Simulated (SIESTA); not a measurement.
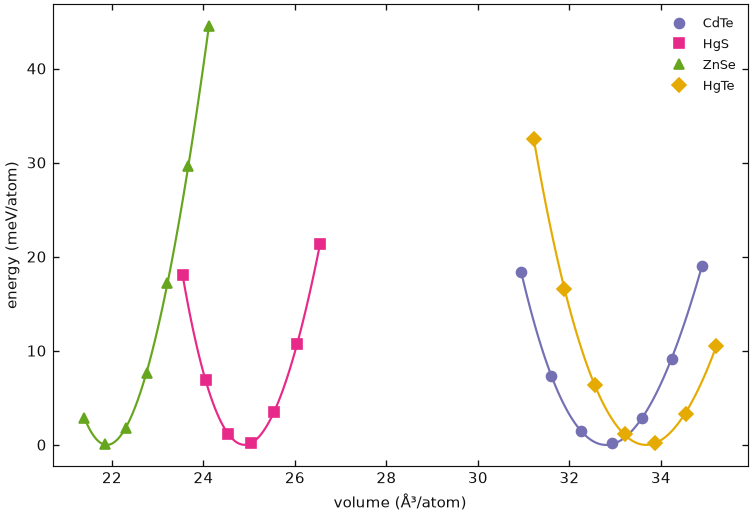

The figure shows the energy against volume, with one curve for each compound, for CdTe, HgS, HgTe and ZnSe (all in space group F-43m (No. 216)).

Computed with SIESTA 5.4.2: DFT in numerical atomic orbitals with pseudopotentials, no spin polarisation; energies at scaled volumes of the given cell, shape and fractions fixed, counted from the fit's minimum, third-order Birch-Murnaghan fit. Level: PBEsol with D3(BJ).

```
       setting                                                                     value
   occupations                                                               Fermi–Dirac
smearing width                                                                   0.05 eV
    potentials  PseudoDojo 0.4 standard, converted to PSML, two zetas on semicore shells
```

Settings that differ: CdTe: k mesh 7×7×7; HgS: k mesh 8×8×8; ZnSe: k mesh 8×8×8; HgTe: k mesh 7×7×7.

Give the values behind the plot as a table.

CdTe:
```json
{"volume (Å³/atom)": "30.95", "energy (meV/atom)": "18.40"}
{"volume (Å³/atom)": "31.61", "energy (meV/atom)": "7.27"}
{"volume (Å³/atom)": "32.26", "energy (meV/atom)": "1.42"}
{"volume (Å³/atom)": "32.92", "energy (meV/atom)": "0.20"}
{"volume (Å³/atom)": "33.58", "energy (meV/atom)": "2.83"}
{"volume (Å³/atom)": "34.24", "energy (meV/atom)": "9.09"}
{"volume (Å³/atom)": "34.90", "energy (meV/atom)": "19.05"}
```

HgS:
```json
{"volume (Å³/atom)": "23.54", "energy (meV/atom)": "18.06"}
{"volume (Å³/atom)": "24.05", "energy (meV/atom)": "6.86"}
{"volume (Å³/atom)": "24.55", "energy (meV/atom)": "1.18"}
{"volume (Å³/atom)": "25.05", "energy (meV/atom)": "0.17"}
{"volume (Å³/atom)": "25.55", "energy (meV/atom)": "3.54"}
{"volume (Å³/atom)": "26.05", "energy (meV/atom)": "10.77"}
{"volume (Å³/atom)": "26.55", "energy (meV/atom)": "21.37"}
```

ZnSe:
```json
{"volume (Å³/atom)": "21.39", "energy (meV/atom)": "2.90"}
{"volume (Å³/atom)": "21.85", "energy (meV/atom)": "0.14"}
{"volume (Å³/atom)": "22.30", "energy (meV/atom)": "1.77"}
{"volume (Å³/atom)": "22.76", "energy (meV/atom)": "7.62"}
{"volume (Å³/atom)": "23.21", "energy (meV/atom)": "17.19"}
{"volume (Å³/atom)": "23.67", "energy (meV/atom)": "29.60"}
{"volume (Å³/atom)": "24.12", "energy (meV/atom)": "44.57"}
```

HgTe:
```json
{"volume (Å³/atom)": "31.22", "energy (meV/atom)": "32.52"}
{"volume (Å³/atom)": "31.89", "energy (meV/atom)": "16.56"}
{"volume (Å³/atom)": "32.55", "energy (meV/atom)": "6.40"}
{"volume (Å³/atom)": "33.22", "energy (meV/atom)": "1.18"}
{"volume (Å³/atom)": "33.88", "energy (meV/atom)": "0.18"}
{"volume (Å³/atom)": "34.54", "energy (meV/atom)": "3.33"}
{"volume (Å³/atom)": "35.21", "energy (meV/atom)": "10.52"}
```

Limits of the calculation: mulliken charges of long orbitals (CdTe, HgS, ZnSe); short basis over semicore shells (HgS, ZnSe, HgTe); spin-orbit coupling left out, heavy elements (HgS, HgTe); valence orbitals made in semicore potential (HgS, ZnSe, HgTe).

Cost: 4 timed runs behind this (PBEsol+D3(BJ) equation of state; inputs of 2 atoms) took 1.8 to 4.4 min of wall time each, on one thread of various AMD EPYC and Intel Xeon processors. The hosts were shared with other jobs, which can slow a run.
